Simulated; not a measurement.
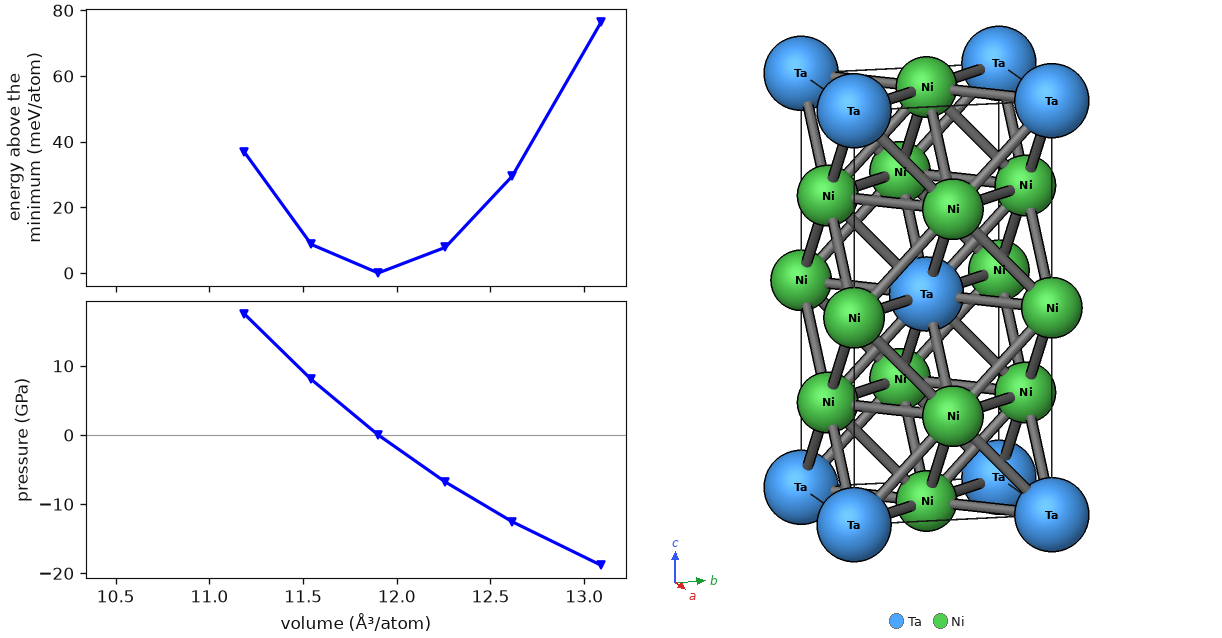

The plot gives the computed energy above the minimum and pressure against volume for TaNi₃, space group I4/mmm (No. 139). The conventional cell is drawn beside the plot.

The given structure:
```
Ta Ni
1.0
    -1.79453    1.79453    3.69572
     1.79453   -1.79453    3.69572
     1.79453    1.79453   -3.69572
Ta Ni
1 3
Cartesian
  0.0000 0.0000 0.0000
  0.0000 1.7945 1.8479
  1.7945 0.0000 1.8479
  0.0000 0.0000 3.6957
```

Calculation: third-order Birch-Murnaghan fit to density functional energies at scaled volumes of the given relaxed cell, shape and atoms relaxed at each volume; energies count from the fitted minimum; plane waves with PAW datasets, Γ-centred k mesh. Level: PBEsol, no spin polarisation.

wave cutoff 420 eV; k mesh 16×16×16; occupations Gaussian; smearing width 0.1 eV.

The points at volume 10.473 Å³/atom and 10.830 Å³/atom are left out of the plot. What values does the calculation give there?

```json
{"volume (Å³/atom)": "10.473", "energy above the minimum (meV/atom)": "166.2", "pressure (GPa)": "41.92"}
{"volume (Å³/atom)": "10.830", "energy above the minimum (meV/atom)": "87.9", "pressure (GPa)": "28.69"}
```

Caveats: no spin polarisation, a magnetic state may lie lower.

Wall time of the runs with 4 atoms in the input, where recorded: PBEsol fixed-volume relaxation (7 runs), 35 s to 2.6 min each; PBEsol cell relaxation, 3.5 min. They ran on one thread of AMD EPYC 9R45 (Zen 5) or Arm Neoverse V1. Each time covers all that its run computed. The hosts were shared, so the times are rough. The program was a development build.
